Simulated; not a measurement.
**CdHg₃Te₄: a changed input and its effect**

System: CdHg₃Te₄ (8 atoms in the cell).
Method of run A: DFT, PBE, plane waves, PAW, no spin polarisation.

The structure derives from a Materials Project entry. The geometry comes from this level: PBE. Text and figures count atoms from 1; the logs count them from 0 in places.

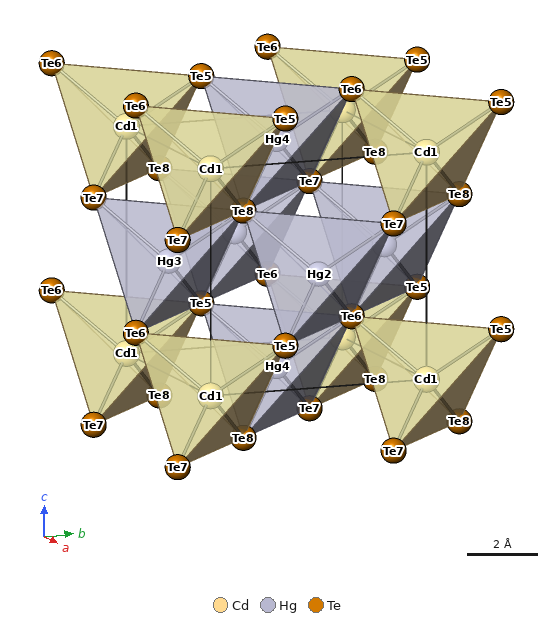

Fig. 1: The structure as given in the input (polyhedral view of the cell of the calculation, seen slightly off an axis; polyhedra are completed across the faces of the cell; atoms are numbered from 1 in the order of the input). An atom can appear more than once, as a periodic image.

### The input, run A
```yaml
crystal:
  lattice:
    - [6.6439625866, 0.0, 0.0]
    - [0.0, 6.6439625866, 0.0]
    - [0.0, 0.0, 6.6439625866]
  atoms:
    - { symbol: Cd, position: [0.0, 0.0, 0.0] }
    - { symbol: Hg, position: [0.0, 0.5, 0.5] }
    - { symbol: Hg, position: [0.5, 0.0, 0.5] }
    - { symbol: Hg, position: [0.5, 0.5, 0.0] }
    - { symbol: Te, position: [0.2492594214, 0.2492594214, 0.2492594214] }
    - { symbol: Te, position: [0.7507405786, 0.7507405786, 0.2492594214] }
    - { symbol: Te, position: [0.2492594214, 0.7507405786, 0.7507405786] }
    - { symbol: Te, position: [0.7507405786, 0.2492594214, 0.7507405786] }
kpoints:
  mp_grid: { grid: [4, 4, 4] }
hamiltonian:
  xc: pbe
scf:
  occupations: { method: fermi_dirac, width: 0.02 }
  n_extra_bands: 6
output:
  forces: true
  stress: true
  eigenvalues: true
```

Launched with:
```bash
dft run input.yaml --threads 2 --pin off --max-ram 3686MiB --backend cpu --events-out ev --progress --plain --runs-dir out
```

Hardware: 2 threads of AMD EPYC (Zen 3), 32 GiB of memory available, shared host.

### Output, shortened to warnings, some set-up lines, iterations and results (run A)
```
Basis set: ecut = 420 eV, 5743 PW (Γ), exchange–correlation on 90×90×90 points (8 copies of the dense FFT grid, shifted against one another)
Symmetry: 24 space group operations
k-points: 10 of 64 (time reversal used)
Initial density: superposition of atomic densities (neutral atoms: chi_scale 0, normalization atom), corrected by the library's trained network
[...]
SCF iter   1: F=—  HF=-77616.556484 eV  |F-HF|=—  |Δ(HF+E_count)|=         —  Δρ=1.23e-3  dr2=1.05e-2  ethr=1.77e-3  ⟨swp⟩=6.2  Hψ=2881  notcnv=0
SCF iter   2: F=—  HF=-77616.556904 eV  |F-HF|=—  |Δ(HF+E_count)|=   4.20e-4  Δρ=6.73e-4  dr2=2.83e-3  ethr=7.29e-6  ⟨swp⟩=2.3  Hψ=1369  notcnv=0  defer=16
SCF iter   3: F=—  HF=-77616.557354 eV  |F-HF|=—  |Δ(HF+E_count)|=   4.49e-4  Δρ=2.20e-4  dr2=2.05e-4  ethr=1.97e-6  ⟨swp⟩=2.0  Hψ=1162  notcnv=0  defer=16
SCF iter   4: F=—  HF=-77616.557504 eV  |F-HF|=—  |Δ(HF+E_count)|=   1.50e-4  Δρ=9.19e-5  dr2=5.25e-5  ethr=1.42e-7  ⟨swp⟩=2.0  Hψ=1444  notcnv=0  defer=16
SCF iter   5: F=—  HF=-77616.557484 eV  |F-HF|=—  |Δ(HF+E_count)|=   2.01e-5  Δρ=3.96e-5  dr2=7.28e-6  ethr=3.64e-8  ⟨swp⟩=2.0  Hψ=1124  notcnv=0  defer=16
SCF iter   6: F=—  HF=-77616.557497 eV  |F-HF|=—  |Δ(HF+E_count)|=   1.34e-5  Δρ=1.82e-5  dr2=7.60e-7  ethr=5.06e-9  ⟨swp⟩=2.0  Hψ=1454  notcnv=0  defer=16
SCF iter   7: F=-77616.557497 eV  HF=-77616.557497 eV  |F-HF|=1.42e-7  |Δ(HF+E_count)|=   4.46e-7  Δρ=6.07e-6  dr2=8.70e-8  ethr=6.94e-11  ⟨swp⟩=7.9  Hψ=3685  notcnv=0
SCF 1 converged in 7 iterations: F = -77616.557497 eV  dr2 = 8.70e-8
SCF converged after 7 iterations
Free energy (F): -77616.557497 eV
Harris-Foulkes:  -77616.557497 eV  (|F-HF|=1.42e-7)
Internal energy: -77616.556302 eV  (E = F + TS)
E sigma→0 (E₀):  -77616.556900 eV
Entropy (-TS):   -0.001196 eV (-0.149 meV/atom)
Fermi energy:    7.220702 eV
--- Per-component energies (eV) ---
  E_band       = -3236.829988
  E_kinetic    = 3032.777320
  E_local      = -20523.765840  (includes V_loc(G=0)·N_el)
  E_nonlocal   = -989.773620
  E_hartree    = 10024.232234
  E_xc         = -1332.007160
  E_vxc        = -1420.728794  (∫ρ·V_xc dr)
  E_paw        = -52566.195511  (= ΣΔE_a)
  E_vpaw       = -3383.815220  (= ΣTr[D̂ρ^β])
  E_aug_tail   = 0.002073  (compensation charges beyond the density's cutoff)
  E_ewald      = -15261.825797
  E_smearing   = -0.001196  (= −TS)
  E_closure    = 0.000000  (closes the sum)
  Σ components = -77616.557497   (vs F -77616.557497, Δ=0.00e0)
--- Forces (eV/Å), atoms counted from 1 ---
  atom   1  Cd    -0.00000000     0.00000000    -0.00000000
  atom   2  Hg    -0.00000000     0.00000000     0.00000000
  atom   3  Hg    -0.00000000    -0.00000000     0.00000000
  atom   4  Hg    -0.00000000     0.00000000    -0.00000000
  atom   5  Te     0.00406192     0.00406192     0.00406192
  atom   6  Te    -0.00406192    -0.00406192     0.00406192
  atom   7  Te     0.00406192    -0.00406192    -0.00406192
  atom   8  Te    -0.00406192     0.00406192    -0.00406192
  max |Σ_I F_I| component: 1.29e-16 eV/Å
--- Stress (GPa, compression-positive) ---
        0.005775      -0.000000       0.000000
        0.000000       0.005775      -0.000000
        0.000000      -0.000000       0.005775
  P = ⅓ Tr σ = 0.0058 GPa (0.058 kbar)
```

The input of run B differs as follows (lines with − go, lines with + come):
```diff
-    - [6.6439625866, 0.0, 0.0]
-    - [0.0, 6.6439625866, 0.0]
-    - [0.0, 0.0, 6.6439625866]
+    - [6.5768472647, 0.0, 0.0]
+    - [0.0, 6.5768472647, 0.0]
+    - [0.0, 0.0, 6.5768472647]
```

What does this change do to the results?

With the same functional and potentials, run B lies 3.8 meV per atom higher. The pressure goes from 0.01 to 1.14 GPa. The volume per atom goes from 36.66 to 35.56 Å³. The cell is scaled evenly with the atoms at fixed fractional positions, so −ΔP/Δ ln V estimates the bulk modulus midway between the two volumes: about 37 GPa. The SCF takes 8 iterations against 7. The plane waves at Γ go from 5743 to 5497.

### Output, shortened to warnings, some set-up lines, iterations and results (run B)
```
Basis set: ecut = 420 eV, 5497 PW (Γ), exchange–correlation on 90×90×90 points (8 copies of the dense FFT grid, shifted against one another)
Symmetry: 24 space group operations
k-points: 10 of 64 (time reversal used)
Initial density: superposition of atomic densities (neutral atoms: chi_scale 0, normalization atom), corrected by the library's trained network
[...]
SCF iter   1: F=—  HF=-77616.526074 eV  |F-HF|=—  |Δ(HF+E_count)|=         —  Δρ=1.24e-3  dr2=1.00e-2  ethr=1.77e-3  ⟨swp⟩=6.3  Hψ=2904  notcnv=0
SCF iter   2: F=—  HF=-77616.526541 eV  |F-HF|=—  |Δ(HF+E_count)|=   4.67e-4  Δρ=6.88e-4  dr2=2.83e-3  ethr=6.97e-6  ⟨swp⟩=2.9  Hψ=1497  notcnv=0  defer=16
SCF iter   3: F=—  HF=-77616.526864 eV  |F-HF|=—  |Δ(HF+E_count)|=   3.23e-4  Δρ=2.56e-4  dr2=2.53e-4  ethr=1.97e-6  ⟨swp⟩=2.0  Hψ=1162  notcnv=0  defer=16
SCF iter   4: F=—  HF=-77616.526988 eV  |F-HF|=—  |Δ(HF+E_count)|=   1.24e-4  Δρ=1.04e-4  dr2=5.83e-5  ethr=1.75e-7  ⟨swp⟩=2.0  Hψ=1408  notcnv=0  defer=16
SCF iter   5: F=—  HF=-77616.526997 eV  |F-HF|=—  |Δ(HF+E_count)|=   8.90e-6  Δρ=4.08e-5  dr2=7.28e-6  ethr=4.05e-8  ⟨swp⟩=2.0  Hψ=1124  notcnv=0  defer=16
SCF iter   6: F=—  HF=-77616.527010 eV  |F-HF|=—  |Δ(HF+E_count)|=   1.26e-5  Δρ=2.00e-5  dr2=8.69e-7  ethr=5.06e-9  ⟨swp⟩=2.0  Hψ=1454  notcnv=0  defer=16
SCF iter   7: F=—  HF=-77616.527010 eV  |F-HF|=—  |Δ(HF+E_count)|=   4.84e-7  Δρ=7.36e-6  dr2=1.18e-7  ethr=6.04e-10  ⟨swp⟩=2.0  Hψ=1445  notcnv=0  defer=16
SCF iter   8: F=-77616.527010 eV  HF=-77616.527010 eV  |F-HF|=7.58e-9  |Δ(HF+E_count)|=   1.96e-7  Δρ=7.98e-7  dr2=2.34e-9  ethr=6.94e-11  ⟨swp⟩=9.0  Hψ=3013  notcnv=0
SCF 1 converged in 8 iterations: F = -77616.527010 eV  dr2 = 2.34e-9
SCF converged after 8 iterations
Free energy (F): -77616.527010 eV
Harris-Foulkes:  -77616.527010 eV  (|F-HF|=7.58e-9)
Internal energy: -77616.525816 eV  (E = F + TS)
E sigma→0 (E₀):  -77616.526413 eV
Entropy (-TS):   -0.001195 eV (-0.149 meV/atom)
Fermi energy:    7.663679 eV
--- Per-component energies (eV) ---
  E_band       = -3187.425463
  E_kinetic    = 3035.210580
  E_local      = -20262.862175  (includes V_loc(G=0)·N_el)
  E_nonlocal   = -990.058328
  E_hartree    = 9918.150174
  E_xc         = -1333.407170
  E_vxc        = -1422.678078  (∫ρ·V_xc dr)
  E_paw        = -52565.991389  (= ΣΔE_a)
  E_vpaw       = -3383.340037  (= ΣTr[D̂ρ^β])
  E_aug_tail   = 0.001963  (compensation charges beyond the density's cutoff)
  E_ewald      = -15417.569470
  E_smearing   = -0.001195  (= −TS)
  E_closure    = -0.000000  (closes the sum)
  Σ components = -77616.527010   (vs F -77616.527010, Δ=0.00e0)
--- Forces (eV/Å), atoms counted from 1 ---
  atom   1  Cd    -0.00000000     0.00000000    -0.00000000
  atom   2  Hg    -0.00000000     0.00000000     0.00000000
  atom   3  Hg    -0.00000000     0.00000000     0.00000000
  atom   4  Hg    -0.00000000    -0.00000000    -0.00000000
  atom   5  Te     0.00307698     0.00307698     0.00307698
  atom   6  Te    -0.00307698    -0.00307698     0.00307698
  atom   7  Te     0.00307698    -0.00307698    -0.00307698
  atom   8  Te    -0.00307698     0.00307698    -0.00307698
  max |Σ_I F_I| component: 1.78e-16 eV/Å
--- Stress (GPa, compression-positive) ---
        1.137132      -0.000000       0.000000
        0.000000       1.137132      -0.000000
        0.000000      -0.000000       1.137132
  P = ⅓ Tr σ = 1.1371 GPa (11.371 kbar)
```

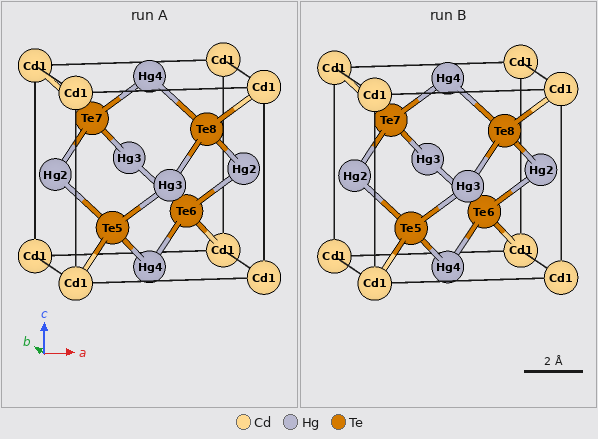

Fig. 2: The two input geometries at one scale (ball-and-stick view of the cell of the calculation, seen slightly off an axis). The atoms keep their places relative to the cell (all moves are under 0.005 Å). The volume changes by −3.0 %, with a = b = c 6.644 → 6.577 Å (−1.0 %). Among the contacts that change: Hg2–Te5 2.880 → 2.851 Å, Cd1–Te5 2.868 → 2.839 Å.

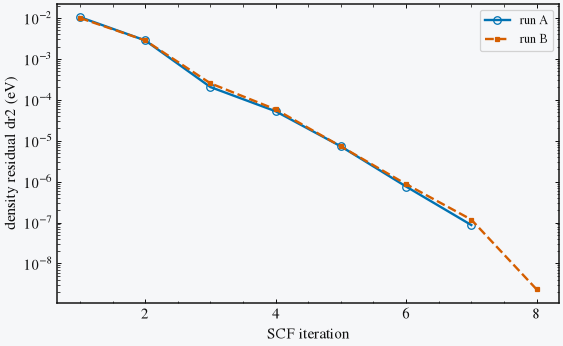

Fig. 3: Convergence of the two runs: density residual dr2 against the SCF iteration. Run A takes 7 iterations in all, and run B takes 8.

### The two runs side by side

| quantity | run A | run B |
| --- | --- | --- |
| outcome | converged | converged |
| free energy per atom (eV) | −9702.0697 | −9702.0659 |
| gap on the mesh (eV) | 0.00 | 0.00 |
| pressure (GPa) | 0.01 | 1.14 |
| volume per atom (Å³) | 36.66 | 35.56 |
| largest force (eV/Å) | 0.007 | 0.005 |
| SCF iterations | 7 | 8 |
| irreducible k-points | 10 | 10 |
| plane waves at Γ | 5743 | 5497 |
| wall time (shared host) | 12 s | 10 s |

For both runs: Spin–orbit coupling is left out, which matters for Hg.
